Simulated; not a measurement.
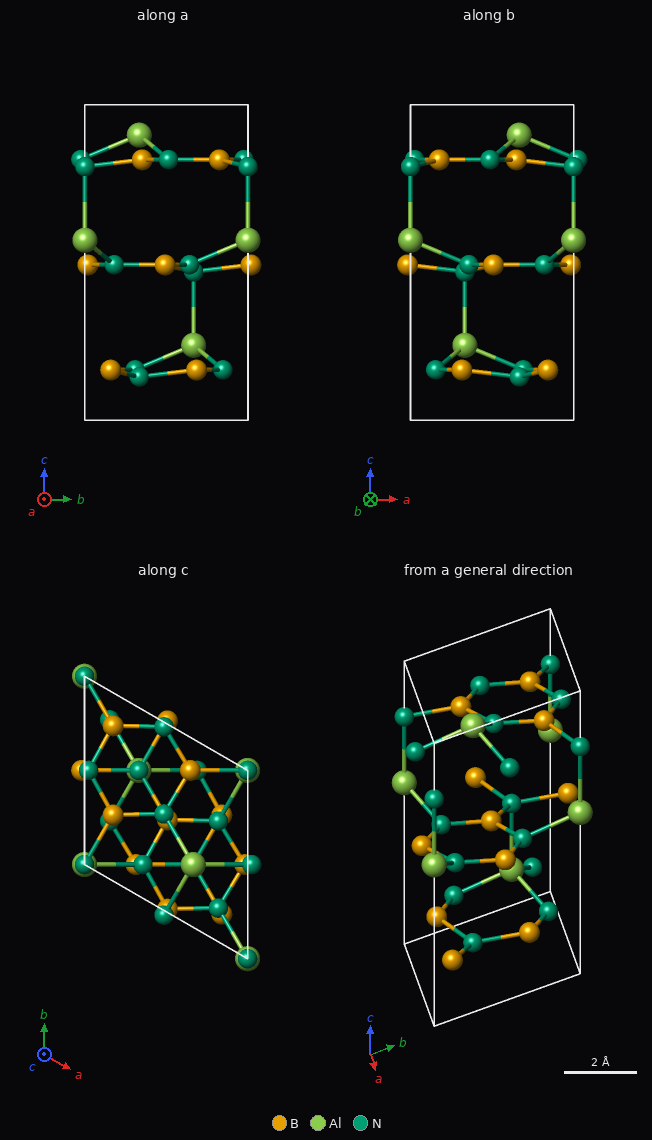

We look at a ball-and-stick model of the crystal along the a axis, along the b axis, along the c axis and from a general direction. The edges of the conventional unit cell are marked.

Formula?

Answer. AlB3N4. The cell holds 3 Al, 9 B, 12 N, counting shared atoms by their share.

How many neighbours does Al have, and of what kind?

Answer. Four N in a distorted tetrahedral arrangement at about 1.8 to 2.1 Å.

What lies around B?

Answer. Each B has three N in a distorted trigonal planar arrangement at about 1.4 to 1.6 Å.

Describe the bonded network.

Answer. The bonds build a three-dimensional framework.

It goes back to a structure listed in the Materials Project, with elements exchanged, so it need not be a known form of the compound. The structure drawn was relaxed with DFT PBE+D3(BJ), scalar-relativistic, plane waves, PAW.

The PBE+D3(BJ) cell relaxation behind this (8 atoms in its input) needed 58 s of wall time on one thread of Intel Xeon 6975P-C (Granite Rapids), with a peak memory of 0.39 GiB. The host was shared with other jobs. The program was a development build.
